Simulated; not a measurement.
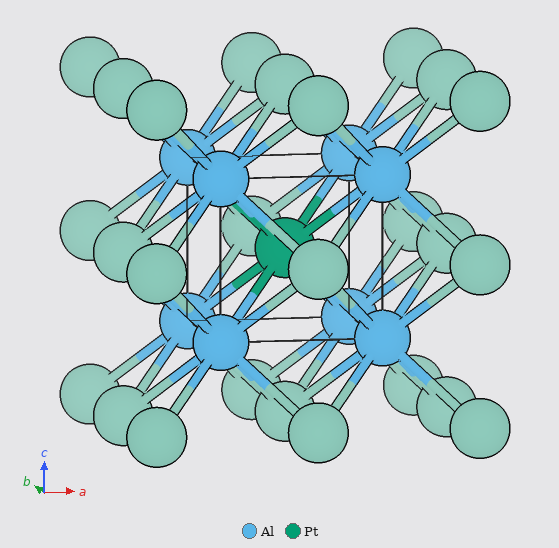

A ball-and-stick rendering, viewed slightly off an axis. The parallelepiped is the conventional unit cell. Periodic images bonded to atoms of the box are shown as well, in fainter colours.

AlPt, caesium chloride (CsCl, B2) type, space group Pm-3m (No. 221), a = 3.090 Å, b = 3.090 Å, c = 3.090 Å, α = 90.00°, β = 90.00°, γ = 90.00°. The model was built from a structure listed in the Materials Project. Earlier steps of the study may have refined or changed the cell and positions. The program was used for an electronic-structure calculation on it.

This one geometry was computed with an electronic-structure code (DFT, plane waves, PAW) at four levels of theory: PBE with spin-orbit coupling, PBEsol, PBE and r2SCAN.

Which level gives the highest pressure at this volume, and what does that say about its equilibrium volume?

Answer. Highest: PBE with spin-orbit coupling (-0.3 GPa) and PBE (0.0 GPa), which points to the largest equilibrium volume. Lowest, with the smallest volume: PBEsol (-5.5 GPa). Levels within 0.5 GPa of each other can't be told apart.

How does the band gap change with the level of theory?

Answer. All levels give a metal.

Collect the results in a table.

Answer.
| level | cutoff (eV) | k-mesh of the run's cell | gap (eV) | pressure (GPa) |
| --- | --- | --- | --- | --- |
| PBE with spin-orbit coupling | 420 | 14×14×14 | metal | -0.3 |
| PBEsol | 420 | 14×14×14 | metal | -5.5 |
| PBE | 420 | 14×14×14 | metal | 0.0 |
| r2SCAN | 500 | 14×14×14 | metal | -4.5 |

Gaps are taken on the k-mesh or band path of each run.

Wall-clock times with 2 atoms in the input: PBE single point with spin-orbit coupling, 16 s; PBE single point, 19 s; PBEsol single point, 19 s; r2SCAN single point, 24 s. They ran on one thread of Intel Xeon at 2.6 GHz (Ice Lake). Launch command: `dft run input.yaml --threads 1 --pin off --max-ram 2560MiB --backend cpu --events-out ev --progress --plain --runs-dir out`. The times give a sense of scale, and aren't a controlled comparison. The hosts were shared with other jobs. The program was a development build.
